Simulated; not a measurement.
The calculation's input:

```
crystal:
  lattice:
    - [4.0259492909, 0.0, 0.0]
    - [0.0, 4.0259492909, 0.0]
    - [0.0, 0.0, 5.5294047555]
  atoms:
    - { symbol: Zn, position: [0.0, -0.0085942464, 0.0] }
    - { symbol: Zn, position: [0.5, 0.4914057536, 0.0] }
    - { symbol: Se, position: [0.0, 0.5071151667, 0.2681449472] }
    - { symbol: Se, position: [0.5, 0.0071151667, 0.7318550528] }
basis:
  ecutwfc: 520.0
kpoints:
  mp_grid: { grid: [8, 8, 6] }
hamiltonian:
  xc: pbesol
scf:
  occupations: { method: gaussian, width: 0.05 }
output:
  forces: true
  stress: true
  eigenvalues: true
  write_density: true
  write_potential: true
  elf: true
  volumetric_format: npy
```

Run with:

```sh
dft run input.yaml --threads 2 --pin off --max-ram 4096MiB --backend cpu --events-out ev --progress --plain --runs-dir out
```

Below, planes, directions and counts refer to the conventional cell (a = 4.03 Å, b = 5.53 Å, c = 4.03 Å, α = 90.00°, β = 90.00°, γ = 90.00°).

Space group Pmn2₁; a structure from a database of computed crystals, not necessarily the ambient phase; changed on purpose from its base cell (mode 8 frozen in at -0.035 Å, strain +e along z and -e/2 along x and y +0.0000).

Method: DFT PBEsol, scalar-relativistic, plane waves, PAW.

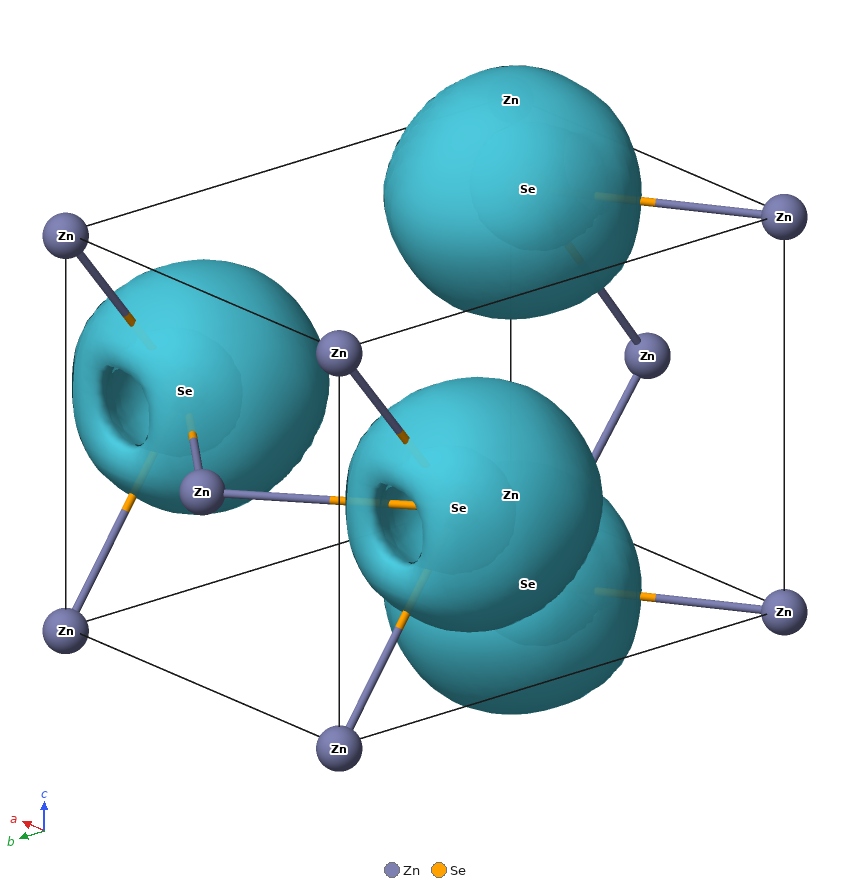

ZnSe. Isosurface of the electron localisation function at 0.7 (cyan), seen at an oblique angle. Core shells and regions of very low density are left out. Sticks mark near contacts.

In a PAW calculation such maps are meaningful between the atoms, not at the nuclei.

What do the ELF domains correspond to?

Answer. The surface consists of two regions wrapped around Se (the valence shell of each), counted in one cell of 4 atoms. Any copies at cell faces, edges or corners count once. Profiles from the grid: Zn–Se (2.45 Å): the ELF is about 0.55 at the midpoint. Zn–Se (2.50 Å): the ELF is about 0.55 at the midpoint.

Time and hardware: the PBEsol single point behind this (4 atoms in its input) took 10 s (wall time) on 2 threads of Intel Xeon 6975P-C (Granite Rapids), with a peak memory of 0.62 GiB. The host was shared, so the time is rough. The program was a development build.
